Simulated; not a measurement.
Given this structure:

```xyz
2
Lattice="2.6942 0.0000 0.0000 0.0000 2.6942 0.0000 0.0000 0.0000 2.6061" Properties=species:S:1:pos:R:3 pbc="T T T"
Cu    0.0000    0.0000    0.0000
Cu    1.3471    1.3471    1.3031
```

Q: Summarise the structure in words.

A: The element is copper. Space group I4/mmm (No. 139), lattice body-centred tetragonal. The cell holds two atoms.

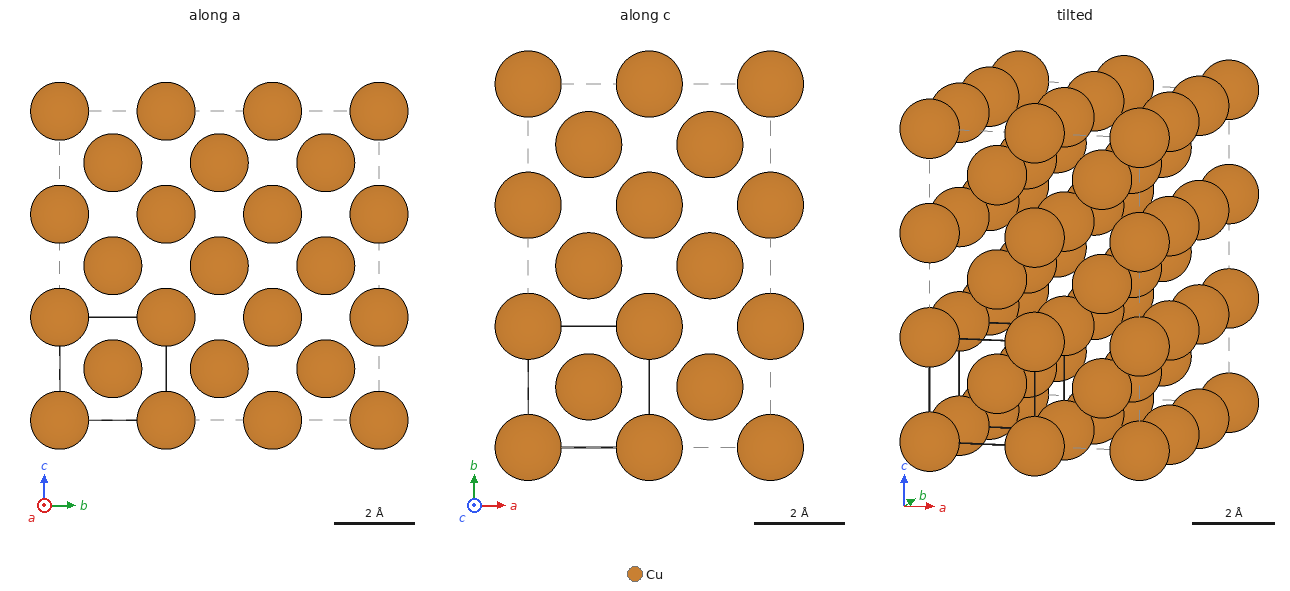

The figure gives a spheres-only picture of the atoms, viewed along the a axis, along the c axis and slightly off an axis. The solid box is one conventional unit cell, and 2×3×3 cells are shown. Colours: copper orange.

Origin of the cell: a structure listed in the Materials Project. It was relaxed with the program, DFT PBE, scalar-relativistic, plane waves, PAW under a constraint or pressure on the cell, so some stress remains.

At this level of theory the cell isn't at rest (compressed, at 60 GPa), so its distances can differ from those at equilibrium, the more so the softer the solid.

Time and hardware: the run behind this took 58 s of wall time on one thread (processor not recorded). The program was a development build.
